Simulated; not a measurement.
# Geometry relaxation of Mg8AuO8 (part 2 of 2)

Mg8AuO8 (defect cell, 17 atoms in the cell); DFT PBEsol, scalar-relativistic, plane waves, PAW, PAW set soft_1, spin-polarised; cutoff 420 eV, 2×2×2 k-mesh, Fermi–Dirac smearing of 0.05 eV, collinear spins. The structure derives from an entry of the Crystallography Open Database. It belongs to a series of runs on one base structure; here: end point B relaxed.

Geometry of the input (Å; fractional positions):
```
0.0000  4.2924  4.2924
4.2924  0.0000  4.2924
4.2924  4.2924  0.0000
Mg 0.0000  0.0000  0.0000
O  0.2500  0.2500  0.2500
Mg 0.0000  -0.0000  0.5000
O  0.2500  0.2500  0.7500
Mg 0.0000  0.5000  0.0000
O  0.2500  0.7500  0.2500
Mg 0.0000  0.5000  0.5000
O  0.2500  0.7500  0.7500
Mg 0.5000  0.0000  0.0000
O  0.7500  0.2500  0.2500
Mg 0.5000  0.0000  0.5000
O  0.7500  0.2500  0.7500
Mg 0.5000  0.5000  0.0000
O  0.7500  0.7500  0.2500
Mg 0.5000  0.5000  0.5000
O  0.7500  0.7500  0.7500
Au 0.3851  0.3800  0.8833
```

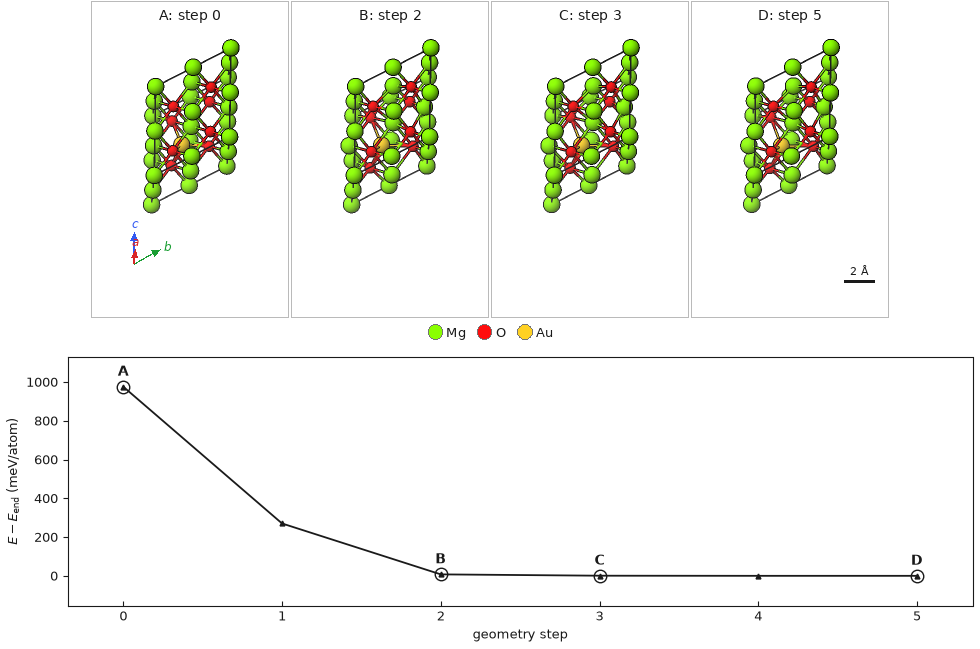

*Frames of the relaxation (ball-and-stick view of the cell of the calculation (origin shifted), seen at an oblique angle) above the curves, on which the letters mark them (the first geometry is step 0 here and step 1 in the log).*

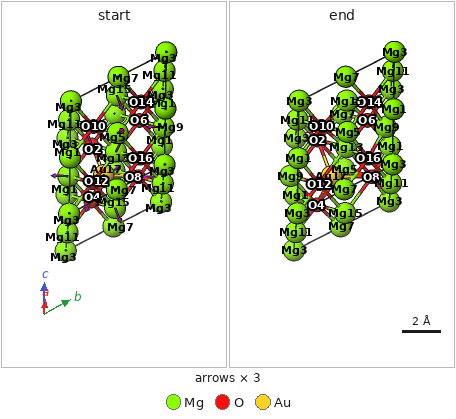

*Before (left) and after (right) the relaxation, at one scale (ball-and-stick view of the cell of the calculation (origin shifted), seen at an oblique angle). The pink arrows give the displacements, magnified 3 times.*

The energy falls by 975 meV per atom in 5 geometry steps. The largest force component goes from 15 to 0.0085 eV/Å. The atom that moves furthest is Mg13 (0.33 Å). Largest moves by element: Mg 0.33 Å, O 0.29 Å, Au 0.10 Å. The lattice vectors keep their values. Among the contacts that change: O12–Mg13 2.146 → 2.502 Å, Mg5–O8 2.146 → 2.491 Å, O12–Au17 1.812 → 2.142 Å, O2–Au17 1.821 → 2.142 Å. Among the angles that change: Mg5–O10–Mg13 90.0° → 78.7°, O6–Mg13–O10 90.0° → 100.4°, O2–Mg3–O8 90.0° → 81.3°. (Atoms are counted from 1 in the order of the input.)

```
Magnetization: 0.0001 μB (73.5000 up, 73.5000 down)
Absolute magnetization: 0.0001 μB (∫|ρ↑−ρ↓|, with the PAW one-centre terms)
Spin contamination: 0.0000 ħ² per cell (⟨S²⟩ above its minimum at these occupations)
Per-site moments (μB) at R_I (Å): [(1.0186938336417208e-7, 0.8126305798465098), (8.613409470114728e-6, 0.8122615973345316), (7.662830990295977e-8, 0.8121366768697718), (6.931755159845287e-6, 0.8137342064703832), (1.051635719620542e-6, 0.817777018650614), (7.150753002703256e-7, 0.8166954676634784), (9.880589342643601e-8, 0.8125462744418488), (8.403501921191432e-6, 0.8124847644471743), (1.0312416760617116e-6, 0.8173968457456314), (7.537028000467818e-7, 0.8165808229402276), (1.03795083166601e-7, 0.8127977607033828), (8.735862868942667e-6, 0.8121366768697718), (9.783099102849291e-7, 0.8165808229402276), (9.243268010768635e-7, 0.8173968457456314), (1.0443208742720882e-6, 0.8176418644664925), (7.28689103540827e-7, 0.8166530027353069), (2.619326610321957e-6, 0.8836054954584474)]
Free energy (F): -32801.612188 eV
Harris-Foulkes:  -32801.612188 eV  (|F-HF|=1.63e-9)
[...]
Internal energy: -32801.584117 eV  (E = F + TS)
E sigma→0 (E₀):  -32801.598152 eV
Entropy (-TS):   -0.028071 eV (-1.651 meV/atom)
Fermi energy:    14.305412 eV
--- Per-component energies (eV) ---
  E_band       = -2491.330025
  E_kinetic    = 2554.454394
  E_local      = -15760.149370  (includes V_loc(G=0)·N_el)
  E_nonlocal   = 2087.572969
  E_hartree    = 5495.681563
  E_xc         = -1019.800636
  E_vxc        = -1299.327642  (∫ρ·V_xc dr)
  E_paw        = -13157.496698  (= ΣΔE_a)
  E_vpaw       = -1065.249365  (= ΣTr[D̂ρ^β])
  E_aug_tail   = 0.005984  (compensation charges beyond the density's cutoff)
  E_ewald      = -13002.915051
  E_core_change = 1.062729  (= ΣΔE_core)
  E_smearing   = -0.028071  (= −TS)
  E_closure    = 0.000000  (closes the sum)
  Σ components = -32801.612188   (vs F -32801.612188, Δ=0.00e0)
--- Forces (eV/Å), atoms counted from 1 ---
  atom   1  Mg     0.00127824     0.00128220    -0.00081310
  atom   2  O      0.00030078     0.00124669     0.00360656
  atom   3  Mg    -0.00357787    -0.00324218    -0.00347484
  atom   4  O     -0.00310842    -0.00233938    -0.00284776
  atom   5  Mg     0.00352108    -0.00369942    -0.00370067
  atom   6  O      0.00287351    -0.00392947    -0.00374418
  atom   7  Mg     0.00152313    -0.00085440     0.00151479
  atom   8  O      0.00113855     0.00304958     0.00145732
  atom   9  Mg    -0.00392709     0.00343437    -0.00391594
  atom  10  O     -0.00541602     0.00435019    -0.00548558
  atom  11  Mg    -0.00077843     0.00116054     0.00114662
  atom  12  O      0.00393123     0.00082452     0.00019415
  atom  13  Mg     0.00316814     0.00274261     0.00301194
  atom  14  O      0.00853957     0.00822404     0.00845097
  atom  15  Mg    -0.00378299    -0.00377162     0.00348738
  atom  16  O     -0.00430013    -0.00455692     0.00342508
  atom  17  Au    -0.00137664    -0.00391192    -0.00230507
  max |Σ_I F_I| component: 9.44e-6 eV/Å
--- Relaxed structure (6 steps of the walk, 6 accepted, 0 SCFs on fresh bases) ---
  F+E_penalty+E_count = -32801.61218773 eV   max|allowed force component| = 8.539e-3 eV/Å
  atoms:
    - { symbol: Mg, position: [0.0030522075987199047, 0.0028339260075307317, -0.007276374814470999] }
    - { symbol: O, position: [0.23084585208519268, 0.23085553872176576, 0.30829261469361025] }
    - { symbol: Mg, position: [0.002816273035372126, 0.0026190495043101297, 0.5027458846063965] }
    - { symbol: O, position: [0.23159762413408028, 0.2316107241630109, 0.7316016210940562] }
    - { symbol: Mg, position: [-0.06299133543708532, 0.5214669071131129, 0.02161211472592714] }
    - { symbol: O, position: [0.24982104839674446, 0.7505589634211514, 0.2507523050996243] }
    - { symbol: Mg, position: [0.003000733383827614, 0.4927300415740244, 0.5029228095984382] }
    - { symbol: O, position: [0.2309934148970078, 0.8078488570568656, 0.7309962905018526] }
    - { symbol: Mg, position: [0.5218688103404838, -0.06374285457304676, 0.021789831169426926] }
    - { symbol: O, position: [0.7508191901159997, 0.2496639955066539, 0.2507124470700832] }
    - { symbol: Mg, position: [0.49272068649200107, 0.002862232725198366, 0.503002462276449] }
    - { symbol: O, position: [0.8085396914057776, 0.23077366250294667, 0.7307669631479744] }
    - { symbol: Mg, position: [0.5223195907253599, 0.5220507154403435, 0.02222368695139887] }
    - { symbol: O, position: [0.7506991258824903, 0.7503938810020542, 0.25059136858068864] }
    - { symbol: Mg, position: [0.5217542220751084, 0.5215302980303211, 0.43674080824502015] }
    - { symbol: O, position: [0.7508447068435702, 0.7505444443490059, 0.7497662942644895] }
    - { symbol: Au, position: [0.3763638880253499, 0.3754369374547517, 0.8760329227890357] }
```

Trajectory as extended XYZ (Å, eV, eV/Å), 6 frames, from step=1 to step=6:
```
17
Lattice="0.0000 4.2924 4.2924 4.2924 0.0000 4.2924 4.2924 4.2924 0.0000" Properties=species:S:1:pos:R:3:forces:R:3 step=1 energy=-32785.03020
Mg    0.0000    0.0000    0.0000    0.0940   0.1069  -0.0812
O     2.1462    2.1462    2.1462    7.3004   7.1255  -8.2313
Mg    2.1462    2.1462    0.0000   -0.0815  -0.0723  -0.0780
O     4.2924    4.2924    2.1462   -4.4638  -4.5556  -4.4967
Mg    2.1462    0.0000    2.1462    7.6813  -8.7779  -8.6602
O     4.2924    2.1462    4.2924   -0.0414   0.0071   0.0108
Mg    4.2924    2.1462    2.1462    0.0978  -0.0791   0.1025
O     6.4386    4.2924    4.2924    6.8260  -7.7933   6.7679
Mg    0.0000    2.1462    2.1462   -9.4584   8.2509  -9.5302
O     2.1462    4.2924    4.2924    0.0090  -0.0421   0.0070
Mg    2.1462    4.2924    2.1462   -0.0825   0.1046   0.0964
O     4.2924    6.4386    4.2924   -8.4889   7.4006   7.5177
Mg    2.1462    2.1462    4.2924   14.9331  14.5774  14.8060
O     4.2924    4.2924    6.4386   -0.0146  -0.0195  -0.0164
Mg    4.2924    4.2924    4.2924   -8.8912  -9.0805   7.8782
O     6.4386    6.4386    6.4386    0.0115   0.0057  -0.0417
Au    5.4226    5.4442    3.2841   -5.4309  -7.1583  -6.0509
17
Lattice="0.0000 4.2924 4.2924 4.2924 0.0000 4.2924 4.2924 4.2924 0.0000" Properties=species:S:1:pos:R:3:forces:R:3 step=2 energy=-32797.02052
Mg    0.0075    0.0080   -0.0058   -0.4264  -0.4506   0.3085
O     2.2073    2.2056    2.0769    3.8869   3.8215  -4.2454
Mg    2.1378    2.1383   -0.0082    0.4328   0.4122   0.4254
O     4.2438    4.2429    2.0972   -2.7814  -2.8164  -2.7938
Mg    2.2239   -0.0901    2.0574    3.5930  -3.8921  -3.8591
O     4.3062    2.1360    4.2819   -0.1945   0.1688   0.1720
Mg    4.3002    2.1404    2.1542   -0.4396   0.3083  -0.4482
O     6.4975    4.2248    4.3507    3.7189  -4.0952   3.6971
Mg   -0.0936    2.2265    2.0518   -4.0831   3.7608  -4.1029
O     2.1363    4.3058    4.2827    0.1725  -0.1993   0.1707
Mg    2.1404    4.3002    2.1537    0.3087  -0.4432  -0.4276
O     4.2221    6.4993    4.3542   -4.3309   3.9162   3.9598
Mg    2.2602    2.2570    4.4053    5.4368   5.3516   5.4063
O     4.3008    4.3013    6.4472   -0.1843  -0.1896  -0.1862
Mg    4.2024    4.2004    4.3710   -3.9250  -3.9777   3.6517
O     6.4282    6.4287    6.4522    0.1734   0.1684  -0.1963
Au    5.4106    5.4281    3.2707   -1.3585  -1.8449  -1.5331
17
Lattice="0.0000 4.2924 4.2924 4.2924 0.0000 4.2924 4.2924 4.2924 0.0000" Properties=species:S:1:pos:R:3:forces:R:3 step=3 energy=-32801.48524
Mg   -0.0073   -0.0091    0.0026   -0.3586  -0.3499   0.3794
O     2.2964    2.2943    1.9836    0.6047   0.5946  -0.6730
Mg    2.1508    2.1496    0.0041    0.2906   0.3001   0.2942
O     4.1632    4.1623    2.0167   -0.3376  -0.3472  -0.3408
Mg    2.3056   -0.1688    1.9787    0.1614  -0.1817  -0.1829
O     4.3081    2.1327    4.2783   -0.1294   0.2008   0.1954
Mg    4.2843    2.1488    2.1375   -0.3470   0.3735  -0.3436
O     6.5862    4.1317    4.4393    0.5564  -0.6291   0.5531
Mg   -0.1753    2.3116    1.9701   -0.1721   0.1553  -0.1707
O     2.1333    4.3076    4.2798    0.2043  -0.1383   0.2066
Mg    2.1488    4.2838    2.1387    0.3827  -0.3566  -0.3620
O     4.1288    6.5880    4.4432   -0.6995   0.6229   0.6298
Mg    2.3513    2.3487    4.4965    0.5060   0.5084   0.5072
O     4.3036    4.3046    6.4501   -0.2343  -0.2310  -0.2334
Mg    4.1225    4.1205    4.4540   -0.1764  -0.1738   0.1562
O     6.4247    6.4256    6.4541    0.1967   0.2044  -0.1325
Au    5.4065    5.4212    3.2655   -0.4479  -0.5524  -0.4831
17
Lattice="0.0000 4.2924 4.2924 4.2924 0.0000 4.2924 4.2924 4.2924 0.0000" Properties=species:S:1:pos:R:3:forces:R:3 step=4 energy=-32801.60093
Mg   -0.0190   -0.0198    0.0163   -0.1099  -0.1134   0.0953
O     2.3138    2.3111    1.9620    0.0303   0.0308  -0.0054
Mg    2.1577    2.1576    0.0115    0.0499   0.0479   0.0492
O     4.1510    4.1493    2.0042    0.0222   0.0208   0.0216
Mg    2.3108   -0.1740    1.9734    0.0391   0.0361   0.0268
O     4.3048    2.1398    4.2855   -0.0576   0.0879   0.0837
Mg    4.2737    2.1621    2.1273   -0.1060   0.0898  -0.1072
O     6.6021    4.1111    4.4550    0.0191   0.0050   0.0191
Mg   -0.1798    2.3162    1.9657    0.0391   0.0391   0.0446
O     2.1404    4.3041    4.2868    0.0935  -0.0645   0.0959
Mg    2.1628    4.2725    2.1268    0.0982  -0.1155  -0.1132
O     4.1066    6.6057    4.4613   -0.0119   0.0378   0.0374
Mg    2.3599    2.3575    4.5052    0.0261   0.0447   0.0329
O     4.2961    4.2969    6.4426   -0.1222  -0.1162  -0.1200
Mg    4.1175    4.1156    4.4589    0.0286   0.0435   0.0382
O     6.4319    6.4327    6.4507    0.0857   0.0924  -0.0601
Au    5.4013    5.4148    3.2599   -0.1243  -0.1665  -0.1391
17
Lattice="0.0000 4.2924 4.2924 4.2924 0.0000 4.2924 4.2924 4.2924 0.0000" Properties=species:S:1:pos:R:3:forces:R:3 step=5 energy=-32801.61219
Mg   -0.0191   -0.0181    0.0253    0.0012   0.0013  -0.0008
O     2.3142    2.3142    1.9818    0.0003   0.0013   0.0036
Mg    2.1692    2.1701    0.0233   -0.0035  -0.0032  -0.0034
O     4.1345    4.1344    1.9883   -0.0031  -0.0023  -0.0028
Mg    2.3311   -0.1776    1.9680    0.0035  -0.0037  -0.0037
O     4.2980    2.1487    4.2940    0.0029  -0.0039  -0.0037
Mg    4.2737    2.1716    2.1279    0.0015  -0.0008   0.0015
O     6.6053    4.1292    4.4591    0.0011   0.0031   0.0015
Mg   -0.1801    2.3336    1.9665   -0.0040   0.0034  -0.0039
O     2.1478    4.2990    4.2945   -0.0054   0.0044  -0.0055
Mg    2.1714    4.2740    2.1272   -0.0008   0.0011   0.0011
O     4.1273    6.6073    4.4611    0.0039   0.0008   0.0002
Mg    2.3362    2.3374    4.4829    0.0032   0.0027   0.0030
O     4.2966    4.2979    6.4433    0.0086   0.0082   0.0085
Mg    4.1133    4.1142    4.4782   -0.0038  -0.0038   0.0035
O     6.4399    6.4412    6.4446   -0.0043  -0.0046   0.0034
Au    5.3718    5.3758    3.2270   -0.0014  -0.0039  -0.0023
17
Lattice="0.0000 4.2924 4.2924 4.2924 0.0000 4.2924 4.2924 4.2924 0.0000" Properties=species:S:1:pos:R:3:forces:R:3 step=6 energy=-32801.61219
Mg   -0.0191   -0.0181    0.0253    0.0013   0.0013  -0.0008
O     2.3142    2.3142    1.9818    0.0003   0.0012   0.0036
Mg    2.1692    2.1701    0.0233   -0.0036  -0.0032  -0.0035
O     4.1345    4.1344    1.9883   -0.0031  -0.0023  -0.0028
Mg    2.3311   -0.1776    1.9680    0.0035  -0.0037  -0.0037
O     4.2980    2.1487    4.2940    0.0029  -0.0039  -0.0037
Mg    4.2737    2.1716    2.1279    0.0015  -0.0009   0.0015
O     6.6053    4.1292    4.4591    0.0011   0.0031   0.0015
Mg   -0.1801    2.3336    1.9665   -0.0039   0.0034  -0.0039
O     2.1478    4.2990    4.2945   -0.0054   0.0043  -0.0055
Mg    2.1714    4.2740    2.1272   -0.0008   0.0012   0.0011
O     4.1273    6.6073    4.4611    0.0039   0.0008   0.0002
Mg    2.3362    2.3374    4.4829    0.0032   0.0027   0.0030
O     4.2966    4.2979    6.4433    0.0085   0.0082   0.0085
Mg    4.1133    4.1142    4.4782   -0.0038  -0.0038   0.0035
O     6.4399    6.4412    6.4446   -0.0043  -0.0046   0.0034
Au    5.3718    5.3758    3.2270   -0.0014  -0.0039  -0.0023
```

Time and hardware: the PBEsol relaxation behind this (17 atoms in its input) took 22 s on 2 threads of Intel Xeon Platinum 8488C (Sapphire Rapids), with a peak memory of 0.66 GiB. Command: `dft run input.yaml --threads 2 --pin off --max-ram 5120MiB --backend cpu --events-out ev --progress --plain --runs-dir out`. The host was shared with other jobs. The program was a development build.
